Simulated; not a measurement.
A periodic structure is given below.

```yaml
crystal:
  lattice:
    - [3.20500, -3.20500, 0.00000]
    - [3.20500, 0.00000, -3.20500]
    - [6.94417, 6.41000, 5.87583]
  atoms:
    - { symbol: Cd, position: [0.00000, 0.00000, 0.00000] }
    - { symbol: Cd, position: [0.33333, 0.22222, 0.66667] }
    - { symbol: Cd, position: [0.66667, 0.61111, 0.33333] }
    - { symbol: Te, position: [0.00000, 0.87500, 0.75000] }
    - { symbol: Te, position: [0.33333, 0.26389, 0.41667] }
    - { symbol: Te, position: [0.66667, 0.65278, 0.08333] }
```

> Give a crystallographic description of this input.

The material is CdTe. The structure is triclinic, space group P1. Cell content 3 Cd, 3 Te; Z = 3. The polyhedra are CdTe4 tetrahedra; they share corners. Cd is coordinated by four Te in a distorted tetrahedral arrangement at 2.78 to 2.88 Å. The coordination shell of Te holds four Cd in a distorted tetrahedral arrangement at 2.78 to 2.88 Å. The bonds build a three-dimensional framework.

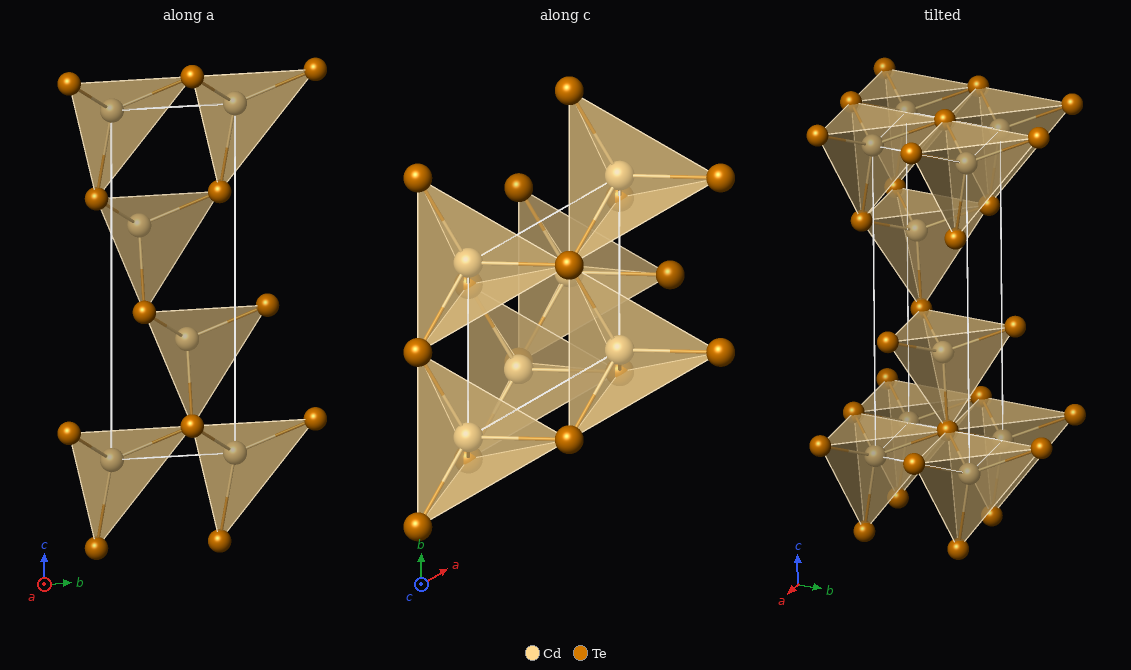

Polyhedral representation of a periodic structure, projected along the a axis, along the c axis and slightly off an axis. The edges of the unit cell are marked. Some atoms of the next cells are drawn as well.

The starting point was a structure as deposited in the Crystallography Open Database. The cell was then strained or its atoms displaced on purpose. A calculation with the program used it as input.

Timing: the PBE single point behind this (6 atoms in its input) took 37 s of wall time on 2 threads of Arm Neoverse V2, with a peak memory of 0.87 GiB. The command was `dft run input.yaml --threads 2 --pin off --max-ram 5120MiB --backend cpu --events-out ev --progress --plain --runs-dir out`. The host was shared with other jobs. The program was a development build.
